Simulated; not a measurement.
## Electronic structure of Al in real space

Input file:

```
crystal:
  lattice:
    - [-0.02045521, 1.97065405, 2.04383284]
    - [2.00265691, 0.00996627, 2.01341136]
    - [2.05929448, 1.99687013, -0.04667129]
  atoms:
    - { symbol: Al, position: [0.0, 0.0, 0.0] }
hamiltonian:
  xc: pbesol
  pseudopotentials: { kind: paw }
kpoints:
  mp_grid: { grid: [6, 7, 6] }
scf:
  occupations: { method: fermi_dirac, width: 0.05 }
  n_extra_bands: 6
output:
  forces: true
  stress: true
  eigenvalues: true
  dos: { projected: true, de: 0.05, nscf_kmesh: { grid: [9, 11, 9] } }
  write_density: true
  write_potential: true
  elf: true
  volumetric_format: npy
```

Run with:

```sh
dft run input.yaml --threads 2 --pin off --max-ram 5632MiB --backend cpu --events-out ev --progress --plain --runs-dir out
```

Below, planes, directions and counts refer to the conventional cell (a = 2.82 Å, b = 2.84 Å, c = 2.86 Å, α = 92.09°, β = 117.45°, γ = 119.73°).

Space group P-1.

Method: Kohn-Sham DFT of a periodic cell, PBEsol, built-in PAW.

In a PAW calculation such maps are meaningful between the atoms, not at the nuclei.

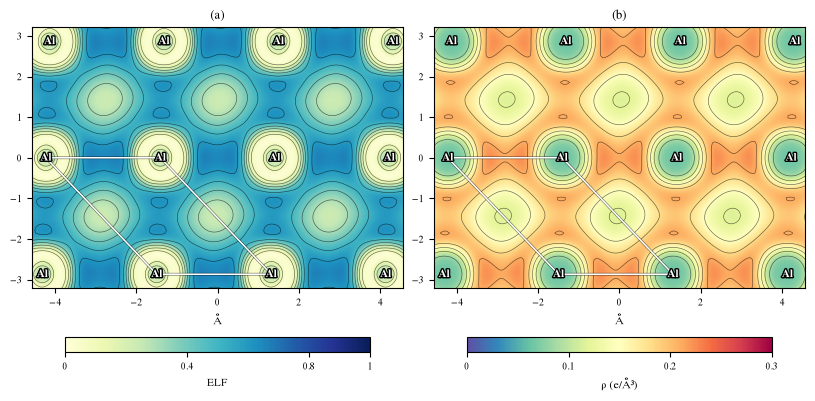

Figure 1. (a) electron localisation function; (b) valence electron density on the (011̄) plane of the conventional cell.

Interpret the plot.

The plane passes through Al nuclei. Al–Al (2.82 Å): ρ is about 0.21 e/Å³ halfway; the ELF peaks at about 0.65 between the atoms. Al–Al (2.87 Å): ρ at the midpoint is about 0.2 e/Å³; the ELF peaks at about 0.60 between the atoms. Between the atoms the lowest density in this plane is 0.12 e/Å³.

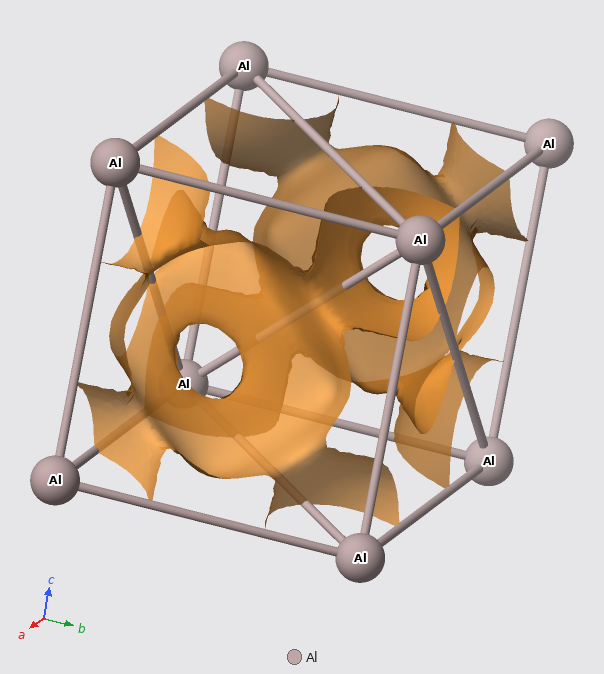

Figure 2. Isosurface of the electron localisation function at 0.55 (orange), seen slightly off an axis. Core shells and regions of very low density are left out. Sticks mark near contacts.

Describe the localisation domains.

The surface consists of one network that runs through the whole crystal, counted in one cell of 1 atoms. Regions shared between cells count once. There are no localised bonds or lone pairs at this value.


 Al–Al (2.86 Å): the ELF peaks at about 0.65 between the atoms.

Metal or insulator at this level of theory?

It has no gap at the Fermi level at this level of theory.

Time and hardware: the run behind this took 1.4 s of wall time on 2 threads of Arm Neoverse V2, with a peak memory of 0.27 GiB. The host was shared, so the time is rough. The program was a development build.
